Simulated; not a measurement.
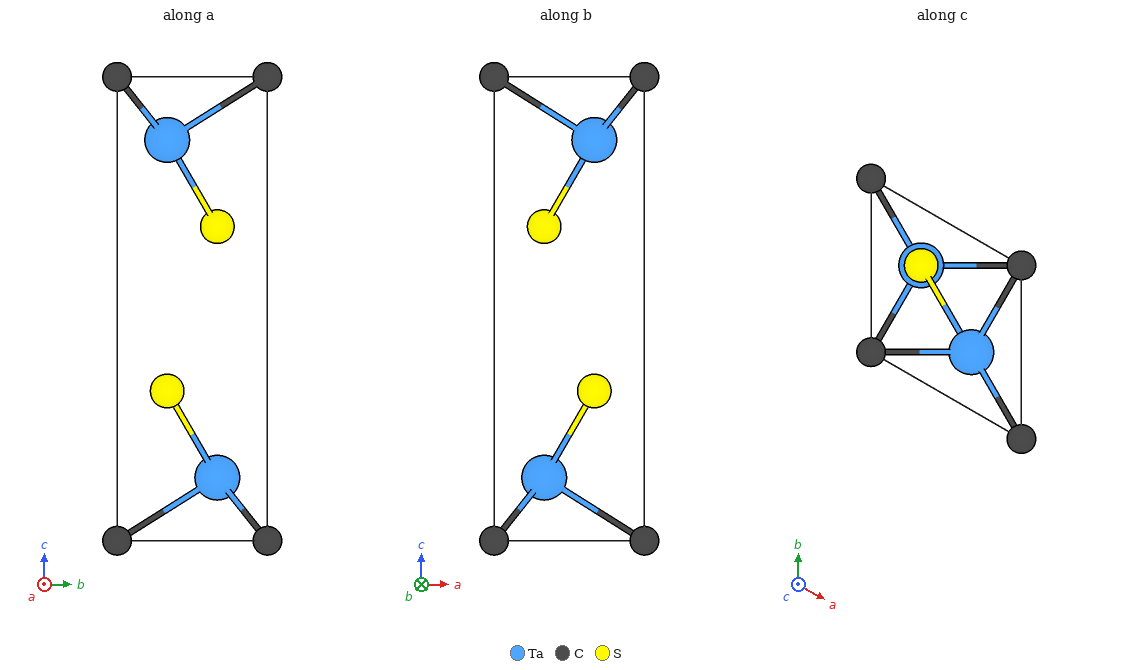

A ball-and-stick rendering, viewed along the a axis, along the b axis and along the c axis. Thin lines show the conventional unit cell, with boundary atoms drawn in all their periodic places.

The cell measures a = 3.247 Å, b = 3.247 Å, c = 8.676 Å, α = 90.00°, β = 90.00°, γ = 120.00°.

The composition is Ta₂CS₂.

> Which of the 230 space groups is it?

P-3m1 (No. 164), with Ta on 2d, C on 1a and S on 2d.

> In how many dimensions do the bonds extend?

The bonds build Ta2CS2 layers parallel to (001).

Source of the structure: a structure listed in the Materials Project. Relaxation method: unnamed code, DFT PBEsol, scalar-relativistic, plane waves, PAW.

Time and hardware: the PBEsol cell relaxation behind this (5 atoms in its input) took 59 s on one thread of Arm Neoverse V1, with a peak memory of 0.43 GiB. The host was shared, and the program was a development build.
